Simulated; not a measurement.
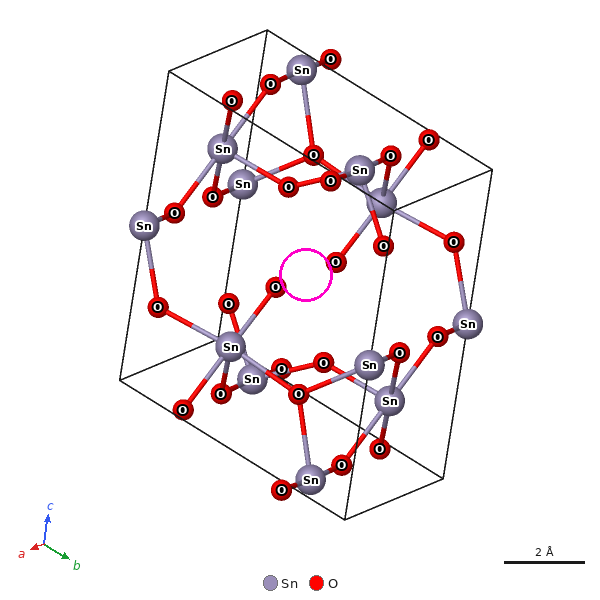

An orthographic ball-and-stick view of the structure, slightly off an axis. The parallelepiped is the supercell. The host is SnO₂, in a cell of 24 sites, and the cell carries a charge of -4. A ring marks the defect's site.

### Which defect is modelled here, and what are its neighbours?

A tin vacancy. Around the empty site lie six O at about 2.1 to 2.2 Å.

Results below were computed with an electronic-structure code, DFT PBE, scalar-relativistic, plane waves, PAW; the settings were wavefunction cutoff 420 eV, Brillouin-zone sampling on a 3×3×3 mesh, Gaussian smearing of 0.02 eV, collinear spins.

### Is there a net spin in the supercell?

No net moment in this solution.

The atoms were relaxed in the host's cell with the program, DFT PBE, scalar-relativistic, plane waves, PAW.

Time and hardware: the PBE relaxation behind this (23 atoms in its input) took 2.5 min of wall time on 8 threads of Arm Neoverse V2, with a peak memory of 2 GiB. The machine was shared, and the program was a development build.
